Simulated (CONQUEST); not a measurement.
**Energy of NaCl along an even scaling of the cell**

System: NaCl (Fm-3m, 4 atoms in the cell).
Method: Kohn-Sham DFT of a periodic cell, PBEsol, PseudoDojo NC PBEsol, no spin polarisation (CONQUEST 1.3).

The 7 runs differ only in the geometry, by an even scaling of the cell at fixed fractional positions. The structure derives from a Materials Project entry.

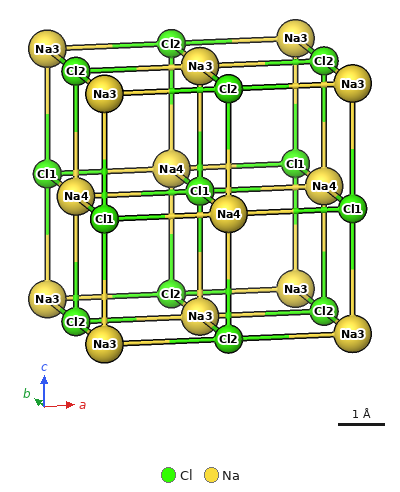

Figure 1. The structure of run 4 (ball-and-stick view of the cell 2 times as large as that of the calculation, set on its symmetry axes, seen slightly off an axis; atoms are numbered from 1 in the order of the input).

## Input of run 4
```
IO.Title NaCl
IO.Coordinates coords.dat
IO.FractionalAtomicCoords T
IO.Iprint 2
IO.Iprint_init 1
General.NumberOfSpecies 2
General.PseudopotentialType hamann
AtomMove.TypeOfRun static
AtomMove.FullStress T
Grid.PointsAlongX 40
Grid.PointsAlongY 40
Grid.PointsAlongZ 60
DM.SolutionMethod diagon
Diag.MPMesh T
Diag.GammaCentred T
Diag.MPMeshX 7
Diag.MPMeshY 7
Diag.MPMeshZ 5
Diag.kT 0.00183747
minE.SCTolerance 1e-6
SC.MaxIters 100
IO.AtomChargeOutput T
%block ChemicalSpeciesLabel
1 35.450 Cl
2 22.990 Na
%endblock
```

Command:
```bash
OMP_NUM_THREADS=1 Conquest
```

Lattice vectors (Å) and fractional positions of run 4:
```
   3.951402    0.000000    0.000000
   0.000000    3.951402    0.000000
   0.000000    0.000000    5.588126
Cl  0.000000  0.000000  0.500000
Cl  0.500000  0.500000  0.000000
Na  0.000000  0.000000  0.000000
Na  0.500000  0.500000  0.500000
```

Run 2 has the same physical settings and fractional positions; its lattice vectors (Å) are:
```
   3.897998    0.000000    0.000000
   0.000000    3.897998    0.000000
   0.000000    0.000000    5.512602
```

## Results, with one run withheld

```csv
run,volume per atom (Å³),"free energy per atom, from the lowest run given (meV)",pressure (GPa),gap on the mesh (eV)
1,20.504,9.34,2.16,5.40
2,20.940,?,?,?
3,21.376,1.32,0.83,5.22
4,21.813,0.00,0.16,5.14
5,22.249,0.21,−0.31,5.06
6,22.685,1.74,−0.82,4.99
7,23.121,4.44,−1.24,4.91
```

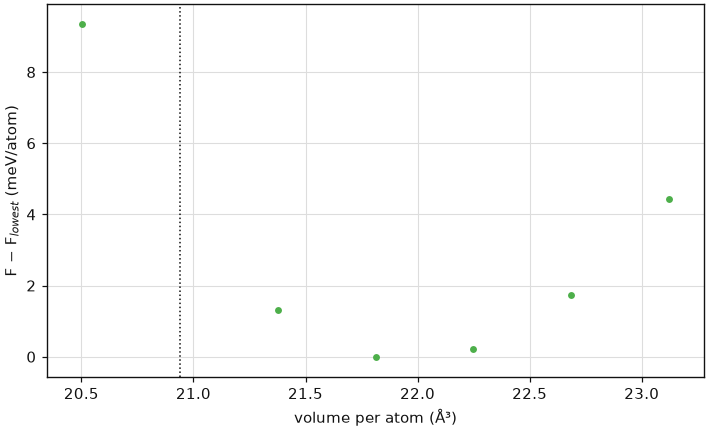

Figure 2. Free energy per atom of the runs given; the dotted line marks run 2.

Estimate the energy of run 2 from the others.

A cubic polynomial in V^(−2/3) (the Birch–Murnaghan form), fitted to the 6 runs given, misses them by under 0.01 meV per atom. With x = V^(−2/3) − 0.12764 Å⁻², it reads F = −0.081499 + 73.955 x + 2.5419e+05 x² + 1.4877e+06 x³ (meV per atom). At run 2 it gives 4.35 meV per atom, and the run itself gives 4.45. The slope of the fit gives a pressure −dF/dV of 1.46 GPa there, and the run prints 1.45 GPa. The fit has its minimum at 21.967 Å³ per atom, where V d²F/dV² gives 26.7 GPa: the bulk modulus at this level, since symmetry fixes the shape and the positions. The gap on the mesh goes, without turning, from 5.40 eV in run 1 to 4.91 eV in run 7; run 2 has 5.31 eV. These are gaps of this functional on this mesh, which can miss the band edges; they aren't the measured gap.

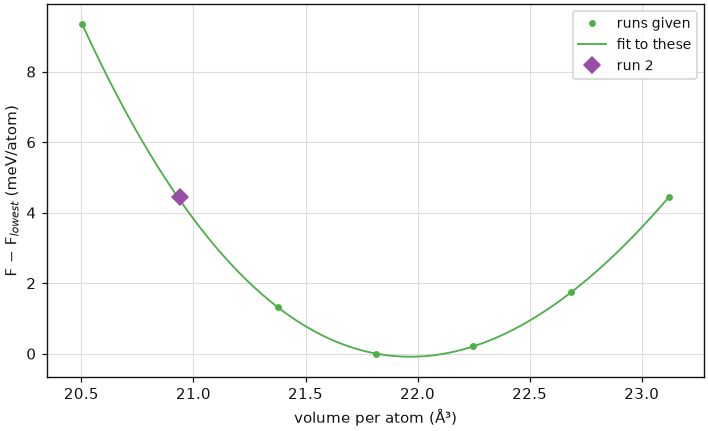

Figure 3. The fit and the withheld run.

## Some lines of the output (run 2)
```
[...]
      Using Fermi-Dirac smearing
          DFT Total Energy                 :      -124.210546485305201 Ha
          DFT Total Energy                 :      -124.218255556283850 Ha
          DFT Total Energy                 :      -124.218368669241627 Ha
          DFT Total Energy                 :      -124.218387503024758 Ha
          DFT Total Energy                 :      -124.218387830156701 Ha
          DFT Total Energy                 :      -124.218387832029165 Ha
          DFT Total Energy                 :      -124.218387835631290 Ha
      |* DFT total energy        =      -124.218387835631290 Ha
    force: Average pressure:      1.44615418 GPa
```

Notes: With a small basis of atomic orbitals these values can differ much from converged plane-wave results.

Cost: 7 timed runs behind this (PBEsol equation of state) needed 78 s to 1.7 min of wall time each (median 95 s), on one thread of Intel Xeon Platinum 8259CL (Skylake/Cascade Lake). The hosts were shared, so the times are rough.
